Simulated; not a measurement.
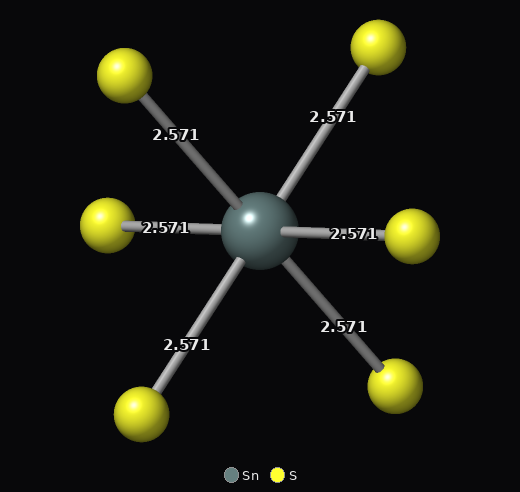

The surroundings of site Sn1 (at 0.000, 0.000, 0.000) in SnS₂ (P-3m1), with bond lengths in Å.

Source of the atomic positions: a calculation's input that goes back to an entry of the Crystallography Open Database (an earlier step may have relaxed or displaced it).

```
CELL_PARAMETERS angstrom
3.66076 0.00000 0.00000
-1.83038 3.17031 0.00000
0.00000 0.00000 5.96180
ATOMIC_POSITIONS crystal
Sn 0.00000 0.00000 0.00000
S 0.33333 0.66667 0.24559
S 0.66667 0.33333 0.75441
```

Bond valence s = exp((R0 − d)/b), R0 fitted to published crystal structures with b = 0.37 Å; R0 in Å: Sn4+–S 2.390.

> Calculate the bond-valence sum of Sn1 from the bonds drawn.

6 × 0.613 = 3.68 v.u., against a formal valence of 4: underbonded (bonds long for this ion) by 0.32.

> And over the whole structure?

```
site              x, y, z  formal valence  bond-valence sum  difference
 Sn1  0.000, 0.000, 0.000              +4              3.70       -0.30
  S1  0.333, 0.667, 0.246              −2              1.85       -0.15
```

These sums include all anions within 5 Å. The global instability index (root mean square of the differences over all atoms) is 0.21 v.u.: above 0.2, which by the usual rule of thumb marks a strained structure, or a parameter that doesn't suit the bond. The cell was not relaxed for this table, and a volume that is off by a few per cent shifts all sums together.

Timing: a run of the calculation behind this (3 atoms in its input) took 69 s of wall time on one NVIDIA H100 GPU, with 2 threads of AMD EPYC 7R13 (Zen 3). The host was shared, so the time is rough. The program was a development build.
